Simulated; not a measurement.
Ge

```
CELL_PARAMETERS angstrom
5.14898 0.00000 0.00000
0.00000 5.14898 0.00000
0.00000 0.00000 2.79483
ATOMIC_POSITIONS crystal
Ge 0.00000 0.00000 0.50000
Ge 0.50000 0.50000 0.00000
Ge 0.50000 0.00000 0.25000
Ge 0.00000 0.50000 0.75000
```

Space group I4₁/amd; a cell that goes back to a database of computed crystals (as listed there, or changed since), not necessarily the ambient phase.

These are results of an electronic-structure code, Kohn-Sham DFT of a periodic cell, r2SCAN0 form with a typed share of exact exchange, built-in PAW, not measurements.

### What will maps of the valence pseudo-density and electron localisation function show?

Ge–Ge (2.79 Å): ρ at the midpoint is about 0.26 e/Å³; the ELF reaches about 0.55 near the midpoint.

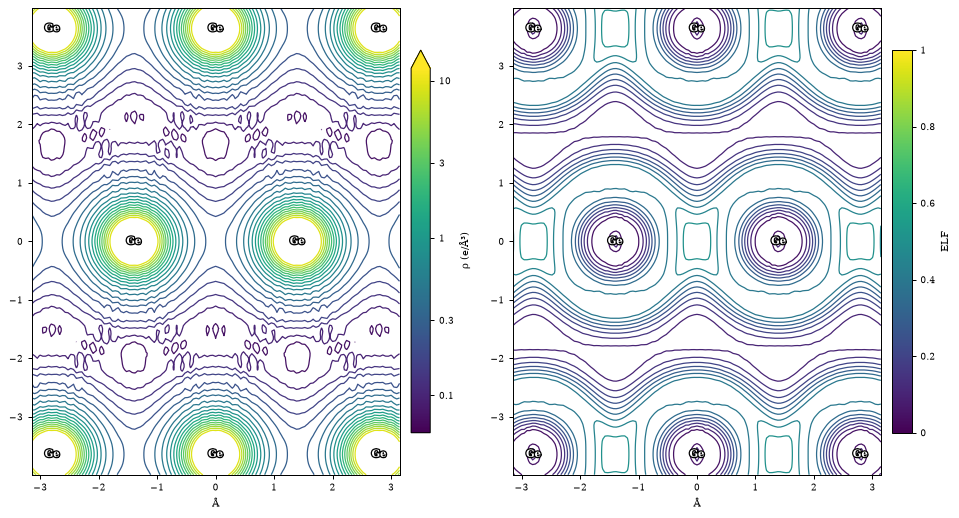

Computed valence pseudo-density and electron localisation function on the (110) plane of the conventional cell, in this order. 

In a PAW calculation such maps are meaningful between the atoms, not at the nuclei.

The run behind this (2 atoms in its input) needed 42 s (wall time) on 2 threads of Intel Xeon Platinum 8259CL (Skylake/Cascade Lake), with a peak memory of 1.5 GiB. The host was shared with other jobs. The program was a development build.
